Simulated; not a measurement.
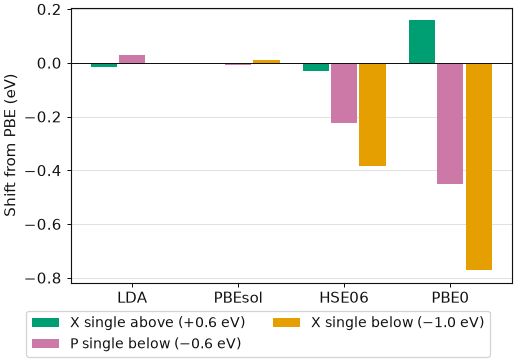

Levels near the Fermi level of Sb, space group I4/mmm, 1 atom in the primitive cell (a = 3.153 Å, c = 5.424 Å (tetragonal axes)), a metal, by five methods on one cell, as shifts from PBE. Each level is counted from the Fermi level of its run and named by k point, degeneracy (spin aside) and side; the legend gives its PBE energy. In reduced coordinates of the cell that was run, X is (0, 0, 0.5) and P is (0.25, 0.25, 0.25).

### Which method departs most from PBE, and how?

PBE0: it moves X single above by +0.16 eV, P single below by −0.45 eV and X single below by −0.77 eV. Exact exchange pushes filled levels down from the Fermi level and so widens the occupied bands. At these levels the other methods stay within 0.38 eV of PBE.

```csv
method,X single above (eV),P single below (eV),X single below (eV)
LDA,0.58,−0.59,−1.02
PBE,0.59,−0.62,−1.02
PBEsol,0.59,−0.62,−1.01
HSE06,0.56,−0.84,−1.41
PBE0,0.75,−1.07,−1.79
```

Settings. LDA: built-in PAW, 12×12×12 k mesh, 420 eV cutoff, Fermi-Dirac smearing of 0.05 eV. PBE: built-in PAW, 12×12×12 k mesh, 420 eV cutoff, Fermi-Dirac smearing of 0.05 eV. PBEsol: built-in PAW, 12×12×12 k mesh, 420 eV cutoff, Fermi-Dirac smearing of 0.05 eV. HSE06: built-in PAW, 8×8×8 k mesh, 420 eV cutoff, Fermi-Dirac smearing of 0.05 eV. PBE0: built-in PAW, 8×8×8 k mesh, 420 eV cutoff, Fermi-Dirac smearing of 0.05 eV. No run carries moments or holds spin-orbit coupling.

Spin-orbit coupling is left out, which matters for Sb. This isn't the form of Sb at room conditions, which is rhombohedral. LDA, PBEsol, HSE06 and PBE0: the PAW data sets were made with another functional. HSE06 and PBE0: the k mesh is thin for exact exchange. PBE0: unscreened exact exchange wrongly thins out the states at the Fermi level of a metal. The meshes or smearings differ, which moves the Fermi levels by some hundredths of an eV or more.

Wall times: PBEsol single point, 1.1 s on 2 threads; LDA single point, 1.3 s on 2 threads; PBE single point, 2.2 s on 2 threads; HSE06 single point, 21 s on one NVIDIA H100 GPU, with 2 threads; PBE0 single point, 28 s on one NVIDIA H100 GPU, with 2 threads. They ran on 2 threads of various AMD EPYC and Intel Xeon processors, plus one NVIDIA H100 GPU for 2 of the runs. This isn't a like-for-like benchmark. The hosts were shared with other jobs. The program was a development build.
